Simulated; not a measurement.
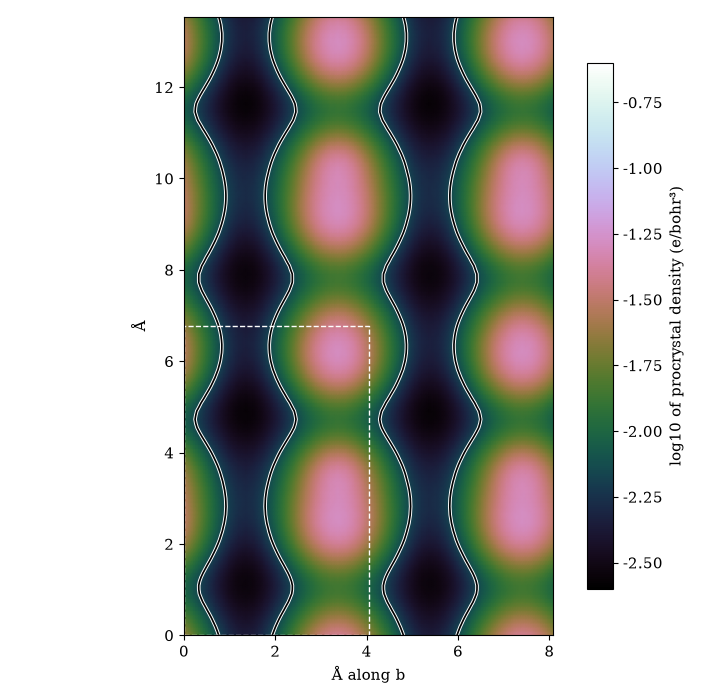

Procrystal electron density of ZnCdSeS (P3m1), computed on the section x = 0.667 (parallel to b and c; the dashed line is one cell). It is the sum of the densities of spherically averaged neutral Hartree-Fock atoms, not a self-consistent density. The black line is the 0.007 e/bohr³ contour that bounds the voids. From Rb on the atoms have core potentials, so only their outer electrons count. The usual level for crystal voids is 0.002 e/bohr³; this crystal has almost no region below it, so a higher level is used, which marks the interstitial space of lowest density.

The cell is taken from the input geometry of an electronic-structure calculation (not necessarily at equilibrium).

```cif
data_structure
_symmetry_space_group_name_H-M 'P3m1'
_symmetry_Int_Tables_number 156
_cell_length_a 4.0429
_cell_length_b 4.0429
_cell_length_c 6.7730
_cell_angle_alpha 90.000
_cell_angle_beta 90.000
_cell_angle_gamma 120.000
_cell_volume 95.88
loop_
_atom_site_label
_atom_site_type_symbol
_atom_site_symmetry_multiplicity
_atom_site_Wyckoff_symbol
_atom_site_fract_x
_atom_site_fract_y
_atom_site_fract_z
_atom_site_occupancy
Zn1 Zn 1 b 0.33333 0.66667 0.99046 1
Cd1 Cd 1 a 0.00000 0.00000 0.51828 1
Se1 Se 1 b 0.33333 0.66667 0.35146 1
S1 S 1 a 0.00000 0.00000 0.89180 1
```

### What share of the cell is void by this measure?

The voids take about 17 % of the cell (16 Å³ of 95.9 Å³) and are bounded by about 49 Å² of surface per cell.

### What shape does the empty space take in three dimensions?

Where they connect, they form a three-dimensional network.

### How low does the density fall, and where?

To about 0.0027 e/bohr³ near 0.67, 0.33, 0.72 (fractional), 2.6 Å from the nearest nucleus.

### At what density do the voids first join through the crystal?

At about 0.0052 e/bohr³, as one-dimensional channels along [001].

Cost: a run of the PBE single point behind this (4 atoms in its input) took 12 s (wall time) on 4 threads of Arm Neoverse N1, with a peak memory of 0.57 GiB. Command: `dft run input.yaml --threads 4 --pin off --max-ram 4608MiB --backend cpu --events-out ev --progress --plain --runs-dir out`. The host was shared, and the program was a development build.
